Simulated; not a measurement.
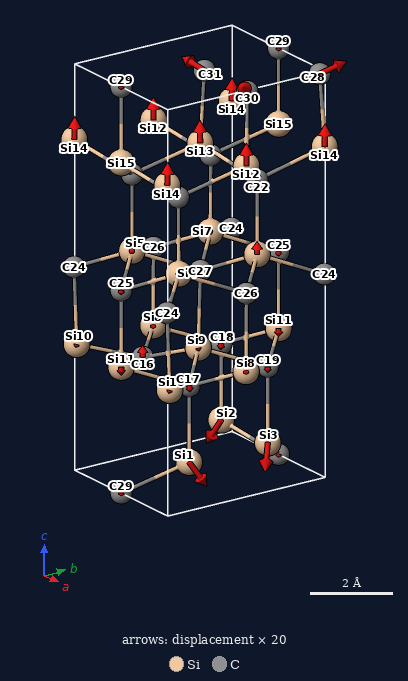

This is a relaxation of a defect cell of composition Si15C16 (cell charge −3). The starting structure is drawn; red arrows show the displacements, magnified 20 times.

Style: ball-and-stick. Shown: the cell of the calculation, slightly off an axis.

These are results of DFT PBE, scalar-relativistic, plane waves, PAW; settings changed, not measurements.

Input
```yaml
crystal:
  lattice:
    - [6.1882403624, -1.0e-10, 0.0]
    - [-3.0941201812, -5.3591733585, 0.0]
    - [0.0, 0.0, -10.1293391981]
  atoms:
    - { symbol: Si, position: [0.6667097975, 0.333419595, 0.0632982326] }
    - { symbol: Si, position: [0.166580405, 0.8332902025, 0.0632982326] }
    - { symbol: Si, position: [0.6667097975, 0.8332902025, 0.0632982326] }
    - { symbol: Si, position: [0.8347485491, 0.1673742746, 0.5615021653] }
    - { symbol: Si, position: [0.3326257254, 0.1673742746, 0.5615021653] }
    - { symbol: Si, position: [0.8333333333, 0.6666666667, 0.5619910958] }
    - { symbol: Si, position: [0.3326257254, 0.6652514509, 0.5615021653] }
    - { symbol: Si, position: [0.004819811, 0.495180189, 0.3095245152] }
    - { symbol: Si, position: [0.4903603781, 0.495180189, 0.3095245152] }
    - { symbol: Si, position: [0.004819811, 1.0096396219, 0.3095245152] }
    - { symbol: Si, position: [0.5, 1.0, 0.3102909245] }
    - { symbol: Si, position: [-0.0009712431, 0.5009712431, 0.8141090323] }
    - { symbol: Si, position: [0.5019424861, 0.5009712431, 0.8141090323] }
    - { symbol: Si, position: [-0.0009712431, 0.9980575139, 0.8141090323] }
    - { symbol: Si, position: [0.5, 1.0, 0.8134821208] }
    - { symbol: C, position: [0.1666666667, 0.3333333333, 0.2650449803], spin: 0.25 }
    - { symbol: C, position: [0.6667354234, 0.3334708468, 0.2511340076] }
    - { symbol: C, position: [0.1665291532, 0.8332645766, 0.2511340076] }
    - { symbol: C, position: [0.6667354234, 0.8332645766, 0.2511340076] }
    - { symbol: C, position: [0.8330406354, 0.1665203177, 0.7500914324] }
    - { symbol: C, position: [0.3334796823, 0.1665203177, 0.7500914324] }
    - { symbol: C, position: [0.8333333333, 0.6666666667, 0.7453323158] }
    - { symbol: C, position: [0.3334796823, 0.6669593646, 0.7500914324] }
    - { symbol: C, position: [-0.0015184157, -0.0030368314, 0.5004222683] }
    - { symbol: C, position: [0.5, 0.0, 0.4991535294] }
    - { symbol: C, position: [-0.0015184157, 0.5015184157, 0.5004222683] }
    - { symbol: C, position: [0.5030368314, 0.5015184157, 0.5004222683] }
    - { symbol: C, position: [-0.0130120074, -0.0260240147, 0.9946630523], spin: 0.25 }
    - { symbol: C, position: [0.5, 0.0, 1.0003231034] }
    - { symbol: C, position: [-0.0130120074, 0.5130120074, 0.9946630523], spin: 0.25 }
    - { symbol: C, position: [0.5260240147, 0.5130120074, 0.9946630523], spin: 0.25 }
  host:
    lattice:
      - [3.0941201812, 0.0, 0.0]
      - [-1.5470600906, 2.6795866793, 0.0]
      - [0.0, 0.0, 10.1293391981]
    atoms:
      - { symbol: Si, position: [0.6666666667, 0.3333333333, 0.9378441878] }
      - { symbol: Si, position: [0.3333333333, 0.6666666667, 0.4378441878] }
      - { symbol: Si, position: [0.0, 0.0, 0.6878995565] }
      - { symbol: Si, position: [0.0, 0.0, 0.1878995565] }
      - { symbol: C, position: [0.6666666667, 0.3333333333, 0.7498074459] }
      - { symbol: C, position: [0.3333333333, 0.6666666667, 0.2498074459] }
      - { symbol: C, position: [0.0, 0.0, 0.5004478099] }
      - { symbol: C, position: [0.0, 0.0, 0.0004478099] }
total_charge: -3
basis:
  ecutwfc: 420
  xc_grid: 2
kpoints:
  mp_grid: { grid: [2, 2, 2], shift: [0.0, 0.0, 0.0] }
hamiltonian:
  xc: pbe
scf:
  occupations: { method: gaussian, width: 0.01 }
  algorithm: direct_min
output:
  forces: true
  eigenvalues: true
magnetization:
  spin_polarized: true
relax:
  adjacent_minimum: "off"
  f_tol: 0.025
  max_steps: 45
```

Command:
```bash
dft run input.yaml --threads 4 --pin off --max-ram 10240MiB --backend cpu --events-out ev --progress --plain --runs-dir out
```

> Describe the change and its energy.

After 3 accepted moves (4 points after the start) the energy has fallen by 0.122 eV per cell of the calculation. The largest force component goes from 0.81 to 0.013 eV/Å. 1 step only repeated the SCF at the same geometry. The largest moves, 0.041 Å, are those of Si1, Si2 and Si3. Si3 goes along [2 −2 −3]. Largest moves by element: Si 0.041 Å, C 0.039 Å. The cell doesn't change. Near-neighbour distances that change, for instance: Si1–C17 1.903 → 1.927 Å, Si12–C30 1.833 → 1.815 Å, Si1–C30 1.856 → 1.842 Å, Si1–C29 1.897 → 1.911 Å. Bond angles that change, for instance: C30–Si1–C31 100.4° → 104.6°. The run took 34 s on 4 threads of AMD EPYC 9R45 96-Core Processor (Zen 5), with other jobs on the host, peak memory 1.4 GiB.

Limits of the set-up: the k-point mesh is coarse for a cell with partly filled bands; the periodic images lie only 6.2 Å apart, so the values are limited by the cell's size; the cell is charged, on a uniform background, and energies carry no finite-size correction.
